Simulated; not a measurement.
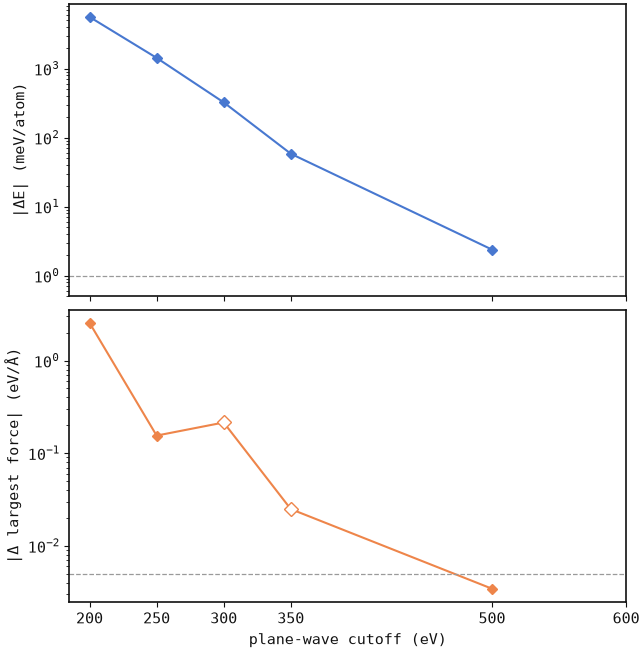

Convergence test: the plane-wave cutoff (density cutoff scaled with it) is varied and all else is held.
System: TiO₂ (P1, 6 atoms in the cell).
Method: DFT r2SCAN, scalar-relativistic, plane waves, PAW; 6×6×6 k-mesh, Gaussian smearing of 0.02 eV.
ΔE is the free energy less its value at the largest setting, 600 eV.
Dashed lines or grey bands mark the tolerance: 1 meV/atom and 0.005 eV/Å.
On logarithmic panels, open markers lie below the reference value and filled ones above.
The atoms sit off their equilibrium sites.

From which setting is the free energy converged to 1 meV/atom?

The free energy at the last setting but one, 500 eV, is still more than 1 meV/atom from the largest setting's value, so the scan doesn't show it converged. It is off by 5600 meV/atom at 200 eV, 320 meV/atom at 300 eV and 2.4 meV/atom at 500 eV (always above it). The smaller bases give higher energies, which fall towards the limit as the basis grows.

And the largest force, to 0.005 eV/Å?

The largest force is within 0.005 eV/Å of the largest setting's value from 500 eV on. It is off by 2.6 eV/Å at 200 eV, 0.21 eV/Å at 300 eV and 0.025 eV/Å at 350 eV.

Cost: 6 timed runs behind this (r2SCAN single point; inputs of 6 atoms) needed 19 to 70 s of wall time each (median 34 s), on one thread of Arm Neoverse V1. Launch command: `dft run input.yaml --threads 1 --pin off --max-ram 2560MiB --backend cpu --events-out ev --progress --plain --runs-dir out`. The hosts were shared with other jobs. The program was a development build.
